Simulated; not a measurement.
Consider TiNCl.

Space group Pmmn; not relaxed (largest force 0.6 eV/Å).

The calculation's input:

```
crystal:
  lattice:
    - [3.258, 0.0, 0.0]
    - [0.0, 3.937, 0.0]
    - [0.0, 0.0, 7.803]
  atoms:
    - { symbol: Ti, position: [0.0, 0.5, 0.1] }
    - { symbol: Ti, position: [0.5, 0.0, 0.9] }
    - { symbol: "N", position: [0.5, 0.5, 0.95] }
    - { symbol: "N", position: [0.0, 0.0, 0.05] }
    - { symbol: Cl, position: [0.5, 0.5, 0.33] }
    - { symbol: Cl, position: [0.0, 0.0, 0.67] }
basis:
  ecutwfc: 500
  fft_grid_basis: typed
kpoints:
  mp_grid: { grid: [8, 6, 4] }
hamiltonian:
  xc: r2scan
  pseudopotentials: { kind: paw }
scf:
  occupations: { method: gaussian, width: 0.05 }
output:
  forces: true
  stress: true
  eigenvalues: true
  bader: true
  write_density: true
  volumetric_format: npy
  elf: true
```

Command:

```sh
dft run input.yaml --threads 2 --pin off --max-ram 4096MiB --backend cpu --events-out ev --progress --plain --runs-dir out
```

The picture shows the conventional cell (a = 3.26 Å, b = 3.94 Å, c = 7.80 Å, α = 90.00°, β = 90.00°, γ = 90.00°).

The calculation used DFT r2SCAN, scalar-relativistic, plane waves, PAW.

### Predict the deformation density (crystal less neutral atoms): where will charge gather?

N–Ti (2.01 Å): Δρ is +0.13 e/Å³ at the midpoint (inside or at the edge of a masked core, so read it with care).
- Cl–Ti (2.42 Å): Δρ is +0.08 e/Å³ at the midpoint.
- Ti–Ti (2.99 Å): Δρ is +0.008 e/Å³ at the midpoint.
- Over the whole cell, outside the masked cores, the largest gain lies at the edge of the masked core of N, and the largest loss lies at the edge of the masked core of Ti.
- In all about 0.27 e an atom is rearranged against the free atoms.
- Bader charges: Ti +2.10, N −1.48 and Cl −0.62 e.

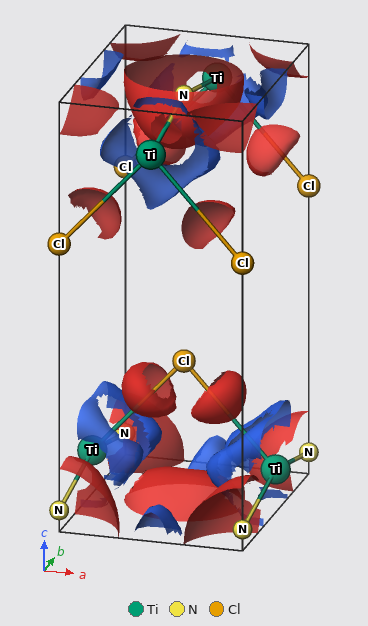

Computed deformation density: red surfaces at +0.06 and blue ones at −0.06 e/Å³, in the conventional cell seen at an oblique angle (the regions close to the nuclei are left out).

Cores are masked to 1.0 Å (Ti), 0.6 Å (N) and 0.7 Å (Cl).

In a PAW calculation such maps are meaningful between the atoms, not at the nuclei.

Run time: 54 s on 2 threads of Intel(R) Xeon(R) Processor @ 2.70GHz, with other jobs on the host, peak memory 0.66 GiB.
